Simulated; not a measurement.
## Single-point calculation, with input and output: GaAsH$_{5}$

The run: single-point calculation of GaAsH$_{5}$ (14 atoms in the cell). Method and program: DFT, PBE, plane waves, PAW, spin-polarised.

The structure derives from an entry of the Crystallography Open Database. Some settings of this run were made unusual or wrong on purpose. Figures and captions count atoms from 1; the log counts them from 0 in places.

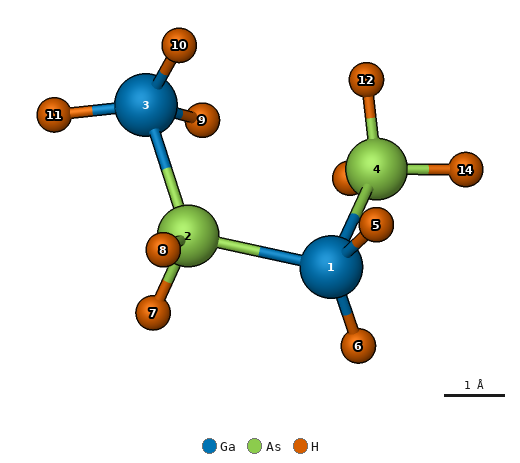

*The structure as given in the input (ball-and-stick view of the molecule without its box, seen at a tilt; atoms are numbered from 1 in the order of the input).*

Bond lengths as drawn: As–Ga 2.46 to 2.64 Å, As–H 1.51 to 1.52 Å and Ga–H 1.56 to 1.59 Å.

**What the run reported**

- outcome: converged
- electrons treated: 66
- free energy: −17435.1016 eV
- Fermi energy: −3.586 eV
- gap on the k-point mesh: 4.45 eV
- net moment of the cell: 0.00 μB
- integrated absolute moment: 0.00 μB
- largest force (length of the vector): 0.035 eV/Å
- hardware: 4 threads of Intel Xeon @ 2.50GHz (Skylake/Cascade Lake), 128 GiB of memory available, shared host
- wall time: 21 s (CPU time 75 s)
- peak memory: 1.8 GiB

**Remarks**

The input was spoiled on purpose: a spin that needn't suit the system (`magnetization`). The run converged; whether the setting changed the result can't be told without a sound run beside it. The program warns: starting moments were lost or changed.

**Input file**
```yaml
crystal:
  lattice:
    - [14.1, 0.0, 0.0]
    - [0.0, 12.9, 0.0]
    - [0.0, 0.0, 13.3]
  atoms:
    - { symbol: Ga, position: [0.4422931417, 0.4683447456, 0.3752566755] }
    - { symbol: As, position: [0.56636293, 0.3948982764, 0.4843372947] }
    - { symbol: Ga, position: [0.625895258, 0.5076825547, 0.633381859] }
    - { symbol: As, position: [0.3846362543, 0.6144420264, 0.5006011379] }
    - { symbol: H, position: [0.4809979875, 0.5421558848, 0.2919968099] }
    - { symbol: H, position: [0.346947858, 0.4074192037, 0.3693902261] }
    - { symbol: H, position: [0.525583426, 0.2891485213, 0.5106281681] }
    - { symbol: H, position: [0.6375852539, 0.3556291722, 0.4072671728] }
    - { symbol: H, position: [0.5218272196, 0.5388740968, 0.6669936141] }
    - { symbol: H, position: [0.6798711971, 0.5915089668, 0.5697407374] }
    - { symbol: H, position: [0.6814963162, 0.4296360076, 0.7011356272] }
    - { symbol: H, position: [0.4492965654, 0.7013912112, 0.5341716509] }
    - { symbol: H, position: [0.3399781517, 0.5908843404, 0.601460098] }
    - { symbol: H, position: [0.3049443925, 0.6815674462, 0.459464389] }
basis:
  ecutwfc: 420
kpoints:
  mp_grid: { grid: [1, 1, 1] }
hamiltonian:
  xc: pbe
scf:
  occupations: { method: gaussian, width: 0.05 }
  max_iter: 50
output:
  forces: true
  eigenvalues: true
magnetization:
  spin_polarized: true
  initial_magnetization: 7
```

Launched with:
```bash
dft run input.yaml --threads 4 --pin off --max-ram 11264MiB --backend cpu --events-out ev --progress --plain --runs-dir out
```

**Log**
```
Engine: dft, x86_64-unknown-linux-gnu
Pseudopotentials: kind: paw
Pseudopotential: Ga, paw, valence charge 13, recommended cutoff 420 eV (normal), Ga.paw
Pseudopotential: As, paw, valence charge 15, recommended cutoff 420 eV (normal), As.paw
Pseudopotential: H, paw, valence charge 1, recommended cutoff 420 eV (normal), H.paw
Functional definition: PBE
  parameter kappa = 0.804
  parameter beta = 0.06672455060314922
  exchange = pbe_x(kappa = kappa, mu = beta*pi^2/3)
  correlation = pbe_c(beta = beta)
Crystal: 14 atoms, lattice volume = 2419.137 Å³
Basis set: ecut = 420 eV, 47297 PW (Γ), exchange–correlation on 192×180×180 points (8 copies of the dense FFT grid, shifted against one another)
Bands: 51, of which v1, the nominal top of the filled ones, is band 33 counted from 1 (32 counted from 0)
Symmetry: 1 space group operations
Space group: P1 (ITA 1), of the structure as read, at distance tolerance 1.3e-4 Å
Magnetic group: BNS 1.1 (UNI 1), of the structure as read, at distance tolerance 1.3e-4 Å
k-points: 1
Non-local potential: Ga, projectors of the file, l = 0: 2, l = 1: 2, l = 2: 3, l = 3: 1
Non-local potential: As, projectors of the file, l = 0: 2, l = 1: 2, l = 2: 3, l = 3: 1
Non-local potential: H, projectors of the file, l = 0: 2, l = 1: 1
PAW form: soft (Blöchl's): semilocal exchange-correlation on the pseudo side does not see the compensation charge
PAW one-centre angular grid: Ga, 590 points (default); XC on 64 Gauss nodes
PAW one-centre angular grid: As, 590 points (default); XC on 64 Gauss nodes
PAW one-centre angular grid: H, 110 points (default); XC on 64 Gauss nodes
Initial density: superposition of atomic densities (neutral atoms: chi_scale 0, normalization atom)
Starting moments: Σ|m| = 7 μB on 14 of 14 sites
Initial wavefunctions: pseudopotential atomic-orbital guess
Functional: x = pbe(κ = 0.804, μ = 0.2195149727645171), c = pbe(β = 0.06672455060314922)
SCF iter   1: F=—  HF=-17416.498269 eV  |F-HF|=—  |Δ(HF+E_count)|=         —  Δρ=1.32e-2 (↑1.10e-2 ↓1.32e-2)  dr2=5.94e0  dr2_m=1.94e0  M=7.000 μB ∫|m|=7.033 μB  β_m=1.00  ethr=3.10e-3  ⟨swp⟩=10.5  Hψ=584  notcnv=0
preconditioner: auto → none  [insulator: Δε(μ)=0.158 eV  Ē_g=n/a eV  σ=0.050 eV  W_gap=0.50  n_scr=134 (ndim 8)  ℏωp=1.4 eV  f_vac=0.834  D(μ)=28.98/eV (n_scr^D=130)]
SCF iter   2: F=—  HF=-17434.714621 eV  |F-HF|=—  |Δ(HF+E_count)|=         —  Δρ=1.19e-2 (↑7.08e-3 ↓1.19e-2)  dr2=5.73e0  dr2_m=1.06e0  M=0.000 μB ∫|m|=0.742 μB  β_m=0.30  ethr=3.10e-3  ⟨swp⟩=3.5  Hψ=182  notcnv=0  defer=18
Mixer restart at iter 2: flushing history
preconditioner: auto → Resta (q_TF=auto, 1.497 Å⁻¹)  ε∞=1.1  [insulator: Δε(μ)=3.974 eV  Ē_g=9.424 eV  σ=0.050 eV  W_gap=1.00  n_scr=134 (ndim 8)  ℏωp=3.5 eV  f_vac=0.838  D(μ)=0.00/eV (n_scr^D=0)  ε∞_Penn≈1.1  vacuum switching on, ρ_ref=6.4e-3 e/Å³]
spin=Collinear: Resta preconditioning applied to the charge; magnetization (m = ρ↑ − ρ↓) channel mixes plain (no charge-response kernel on spin).
SCF iter   3: F=—  HF=-17434.573681 eV  |F-HF|=—  |Δ(HF+E_count)|=   1.41e-1  Δρ=8.11e-3 (↑4.76e-3 ↓8.11e-3)  dr2=2.06e0  dr2_m=5.53e-1  M=0.000 μB ∫|m|=0.549 μB  β_m=0.30  ethr=3.10e-3  ⟨swp⟩=3.0  Hψ=156  notcnv=0  defer=24
SCF iter   4: F=—  HF=-17434.485940 eV  |F-HF|=—  |Δ(HF+E_count)|=   8.77e-2  Δρ=3.75e-3 (↑3.66e-3 ↓3.75e-3)  dr2=8.12e-2  dr2_m=2.86e-1  M=0.000 μB ∫|m|=0.406 μB  β_m=0.30  ethr=3.10e-3  ⟨swp⟩=3.5  Hψ=166  notcnv=0  defer=22
SCF iter   5: F=—  HF=-17434.778947 eV  |F-HF|=—  |Δ(HF+E_count)|=   2.93e-1  Δρ=2.62e-3 (↑2.62e-3 ↓2.62e-3)  dr2=1.17e-2  dr2_m=1.48e-1  M=0.000 μB ∫|m|=0.314 μB  β_m=0.30  ethr=1.23e-4  ⟨swp⟩=3.0  Hψ=171  notcnv=0  defer=22
SCF iter   6: F=—  HF=-17434.935240 eV  |F-HF|=—  |Δ(HF+E_count)|=   1.56e-1  Δρ=1.97e-3 (↑1.97e-3 ↓1.78e-3)  dr2=2.27e-3  dr2_m=7.73e-2  M=0.000 μB ∫|m|=0.245 μB  β_m=0.30  ethr=1.78e-5  ⟨swp⟩=2.0  Hψ=135  notcnv=0  defer=22
SCF iter   7: F=—  HF=-17435.014206 eV  |F-HF|=—  |Δ(HF+E_count)|=   7.90e-2  Δρ=1.36e-3 (↑1.36e-3 ↓1.35e-3)  dr2=1.81e-4  dr2_m=4.06e-2  M=0.000 μB ∫|m|=0.192 μB  β_m=0.30  ethr=3.44e-6  ⟨swp⟩=3.0  Hψ=147  notcnv=0  defer=22
SCF iter   8: F=—  HF=-17435.055275 eV  |F-HF|=—  |Δ(HF+E_count)|=   4.11e-2  Δρ=9.93e-4 (↑9.93e-4 ↓9.84e-4)  dr2=2.02e-5  dr2_m=2.17e-2  M=0.000 μB ∫|m|=0.151 μB  β_m=0.30  ethr=2.75e-7  ⟨swp⟩=3.0  Hψ=163  notcnv=0  defer=22
Mixer restart at iter 8: flushing history
spin-set hold released at iteration 8 (site moments contracting): the magnetisation degrees of freedom join the quasi-Newton model from the next iteration; the mixer history was flushed
SCF iter   9: F=—  HF=-17435.076785 eV  |F-HF|=—  |Δ(HF+E_count)|=   2.15e-2  Δρ=7.28e-4 (↑7.28e-4 ↓7.24e-4)  dr2=9.60e-6  dr2_m=1.17e-2  M=0.000 μB ∫|m|=0.120 μB  β_m=0.65  ethr=3.07e-8  ⟨swp⟩=3.5  Hψ=195  notcnv=0  defer=22
SCF iter  10: F=—  HF=-17435.101255 eV  |F-HF|=—  |Δ(HF+E_count)|=   2.45e-2  Δρ=8.12e-5 (↑8.12e-5 ↓7.68e-5)  dr2=3.37e-6  dr2_m=1.38e-4  M=0.000 μB ∫|m|=0.024 μB  β_m=0.82  ethr=1.45e-8  ⟨swp⟩=5.5  Hψ=235  notcnv=0  defer=22
SCF iter  11: F=—  HF=-17435.101542 eV  |F-HF|=—  |Δ(HF+E_count)|=   2.87e-4  Δρ=2.50e-5 (↑2.03e-5 ↓2.50e-5)  dr2=1.69e-5  dr2_m=7.81e-6  M=0.000 μB ∫|m|=0.006 μB  β_m=0.78  ethr=5.11e-9  ⟨swp⟩=4.5  Hψ=215  notcnv=0  defer=20
SCF iter  12: F=—  HF=-17435.101555 eV  |F-HF|=—  |Δ(HF+E_count)|=   1.26e-5  Δρ=1.24e-5 (↑1.24e-5 ↓1.21e-5)  dr2=9.43e-6  dr2_m=1.24e-6  M=0.000 μB ∫|m|=0.003 μB  β_m=0.62  ethr=5.11e-9  ⟨swp⟩=3.5  Hψ=196  notcnv=0  defer=20
SCF iter  13: F=—  HF=-17435.101551 eV  |F-HF|=—  |Δ(HF+E_count)|=   4.17e-6  Δρ=3.82e-6 (↑3.82e-6 ↓3.31e-6)  dr2=3.95e-7  dr2_m=2.07e-7  M=0.000 μB ∫|m|=0.001 μB  β_m=0.68  ethr=5.11e-9  ⟨swp⟩=2.0  Hψ=128  notcnv=0  defer=20
SCF iter  14: F=—  HF=-17435.101551 eV  |F-HF|=—  |Δ(HF+E_count)|=   2.01e-7  Δρ=1.32e-6 (↑1.19e-6 ↓1.32e-6)  dr2=4.10e-8  dr2_m=3.12e-8  M=0.000 μB ∫|m|=0.000 μB  β_m=0.70  ethr=1.52e-10  ⟨swp⟩=25.0  Hψ=835  notcnv=0
SCF iter  15: F=—  HF=-17435.101551 eV  |F-HF|=—  |Δ(HF+E_count)|=   5.26e-8  Δρ=2.79e-7 (↑2.79e-7 ↓2.38e-7)  dr2=1.77e-9  dr2_m=1.23e-9  M=0.000 μB ∫|m|=0.000 μB  β_m=0.66  ethr=6.22e-11  ⟨swp⟩=5.0  Hψ=293  notcnv=0
SCF iter  16: F=—  HF=-17435.101551 eV  |F-HF|=—  |Δ(HF+E_count)|=   1.42e-9  Δρ=1.13e-7 (↑9.75e-8 ↓1.13e-7)  dr2=1.63e-10  dr2_m=2.25e-10  M=0.000 μB ∫|m|=0.000 μB  β_m=0.68  ethr=2.68e-12  ⟨swp⟩=3.5  Hψ=252  notcnv=0
SCF iter  17: F=-17435.101551 eV  HF=-17435.101551 eV  |F-HF|=0.00e0  |Δ(HF+E_count)|=  3.13e-10  Δρ=5.12e-8 (↑5.12e-8 ↓4.58e-8)  dr2=4.19e-11  dr2_m=4.60e-11  M=0.000 μB ∫|m|=0.000 μB  ethr=1.00e-12  ⟨swp⟩=3.0  Hψ=200  notcnv=0
SCF 1 converged in 17 iterations: F = -17435.101551 eV  dr2 = 4.19e-11
  greatest PAW one-centre occupation: 0.999 electrons in one spin orbital (limit 2), on the As atom at site 3 (counted from 0), in its partial waves of l = 2
```

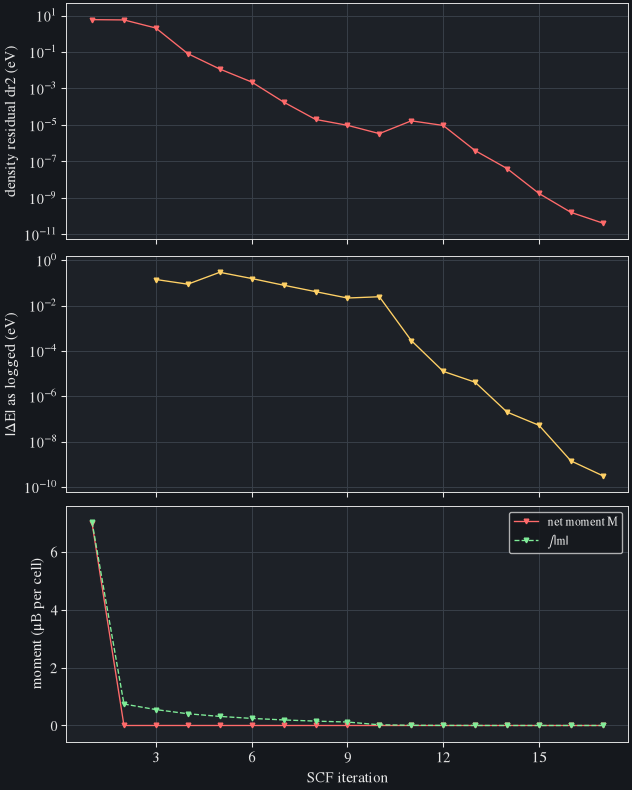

*Convergence of the self-consistent field: density residual dr2, size of the energy change and magnetic moment against the SCF iteration.*

The residual comes down, with one marked jump up, by a factor of about 5, at step 11. The net moment goes from 7.0 to 0.0 μB per cell, and ∫|m| falls to zero.

```
iteration 17: the least curvature of the free energy that was read at this close is 0.802 (0.802 in the run's own bands): not negative
WARN: the starting moments were not kept: the SCF closed with an absolute magnetisation of 1.3e-5 μB, where they sum to 7 μB in size (14 sites). That is at most 0.1 of that sum. Measured as dr2_m measures the in/out step, that magnetisation stands 9.5e-12 eV from none, at or under the dr2_threshold of 1.0e-7 eV: it is no larger than a step whose dr2_m would equal this threshold. The system may hold no moment; this SCF shows only that its start led to no more than that. To try another start: raise the starting moments (crystal.atoms[].spin, magnetization.per_species, magnetization.initial_magnetization, or on a non-collinear deck that types none of these the spinor_matrix: blocks that start its atoms; where the total moment is fixed, keep their sum and leave initial_magnetization as it is; typed ones take the place of any that the run laid by itself, positive ones on a crystal's lanthanoids without a Hubbard term where scf.initial_density.shell_occupations: [] is typed) or, if the notice of its spin-set hold's release reads "site moments contracting" or "site moments show no strong build", lengthen the hold (scf.mixing.spin_hold: { on: { confirm: 4 } }). Each may lead to a state that holds a moment. A second SCF, from the converged charge density, with the starting moments and any scf.initial_density.shell_occupations laid on it anew, would have followed, and was not run: the deck does not ask for one (magnetization.retry_lost_moments is false, the default). To let it run, set magnetization.retry_lost_moments: true and run the deck again, where that key's refused combinations let it; where memory then withholds it, that run's warning says so.
SCF converged after 17 iterations
Magnetization: 0.0000 μB (33.0000 up, 33.0000 down)
Absolute magnetization: 0.0000 μB (∫|ρ↑−ρ↓|, with the PAW one-centre terms)
Spin contamination: 0.0000 ħ² per cell (⟨S²⟩ above its minimum at these occupations)
Per-site moments (μB) at R_I (Å): [(-6.115350049976612e-8, 0.6431143297889831), (-1.0208388324946531e-7, 0.6274676345099355), (-1.1447178339018188e-7, 0.6443839296327558), (-2.091373425286658e-7, 0.6239894480586498), (-2.2993428746888478e-7, 0.6431143297889831), (-2.118161943356676e-7, 0.643171404378543), (2.826432810276308e-7, 0.6274676345099355), (2.6602337465952013e-7, 0.6277314853507168), (-7.059127198142815e-7, 0.6541588385635618), (-2.795609206486568e-7, 0.6476372141624884), (-2.505064090124897e-7, 0.6443839296327558), (6.338874677427573e-7, 0.624042231069072), (6.268412987218693e-7, 0.6239894480586498), (5.594672408143398e-7, 0.6271836846026378)]
Free energy (F): -17435.101551 eV
Harris-Foulkes:  -17435.101551 eV  (|F-HF|=0.00e0)
Internal energy: -17435.101551 eV  (E = F + TS)
E sigma→0 (E₀):  -17435.101551 eV
Fermi energy:    -3.586019 eV
--- Per-component energies (eV) ---
  E_band       = -1403.422181
  E_kinetic    = 564.571184
  E_local      = -22332.521093  (includes V_loc(G=0)·N_el)
  E_nonlocal   = -477.366988
  E_hartree    = 10793.717186
  E_xc         = -381.281366
  E_vxc        = -383.129203  (∫ρ·V_xc dr)
  E_paw        = -7652.008049  (= ΣΔE_a)
  E_vpaw       = -362.397728  (= ΣTr[D̂ρ^β])
  E_aug_tail   = -0.012028  (compensation charges beyond the density's cutoff)
  E_ewald      = 2049.799603
  E_smearing   = -0.000000  (= −TS)
  E_closure    = -0.000000  (closes the sum)
  Σ components = -17435.101551   (vs F -17435.101551, Δ=0.00e0)
--- Forces (eV/Å), atoms counted from 1 ---
  atom   1  Ga     0.00642299    -0.01432947     0.00396013
  atom   2  As     0.00341368    -0.02620889    -0.02284153
  atom   3  Ga    -0.00906547    -0.00352801     0.00783139
  atom   4  As     0.00171025     0.01590844     0.00947048
  atom   5  H     -0.00093469     0.00283599    -0.00430971
  atom   6  H     -0.00353490    -0.00305618     0.00052996
  atom   7  H      0.00934497     0.01931322    -0.00590327
  atom   8  H     -0.01616781     0.01037739     0.01944650
  atom   9  H     -0.00679725     0.00228488     0.00323543
  atom  10  H      0.01114598     0.01192315    -0.00652301
  atom  11  H      0.00749161    -0.00667071     0.00104111
  atom  12  H     -0.00425787    -0.01070199    -0.00062898
  atom  13  H     -0.00032933    -0.00105451    -0.00298629
  atom  14  H      0.00155439     0.00290373    -0.00232309
  max |Σ_I F_I| component: 3.45e-6 eV/Å
--- Band table (eV) ---
  k-point 0 ↑: bands = ["-40.5418", "-40.5392", "-40.4619", "-40.4614", "-40.4242", "-39.4888", "-39.4631", "-39.4080", "-39.3808", "-39.3675", "-18.7464", "-18.6401", "-18.5906", "-18.5483", "-18.5340", "-17.6107", "-17.4744", "-17.4663", "-17.3919", "-17.3761", "-16.8620", "-15.6293", "-11.0219", "-10.3867", "-9.6828", "-9.6009", "-8.9048", "-7.5906", "-7.2728", "-6.9789", "-6.0502", "-6.0032", "-5.8116", "-1.3605", "-0.9768", "-0.6417", "-0.4978", "-0.3163", "-0.1569", "0.1357", "0.3188", "0.6378", "0.7005", "0.7919", "0.8540", "1.0249", "1.0779", "1.2113", "1.2687", "1.3202", "1.4338"]
  k-point 0 ↓: bands = ["-40.5418", "-40.5392", "-40.4619", "-40.4614", "-40.4242", "-39.4888", "-39.4631", "-39.4080", "-39.3808", "-39.3675", "-18.7464", "-18.6401", "-18.5906", "-18.5483", "-18.5340", "-17.6107", "-17.4744", "-17.4663", "-17.3919", "-17.3761", "-16.8620", "-15.6293", "-11.0219", "-10.3867", "-9.6828", "-9.6009", "-8.9048", "-7.5906", "-7.2728", "-6.9789", "-6.0502", "-6.0032", "-5.8116", "-1.3605", "-0.9768", "-0.6417", "-0.4978", "-0.3163", "-0.1569", "0.1357", "0.3188", "0.6378", "0.7005", "0.7919", "0.8540", "1.0249", "1.0779", "1.2113", "1.2687", "1.3202", "1.4338"]
```
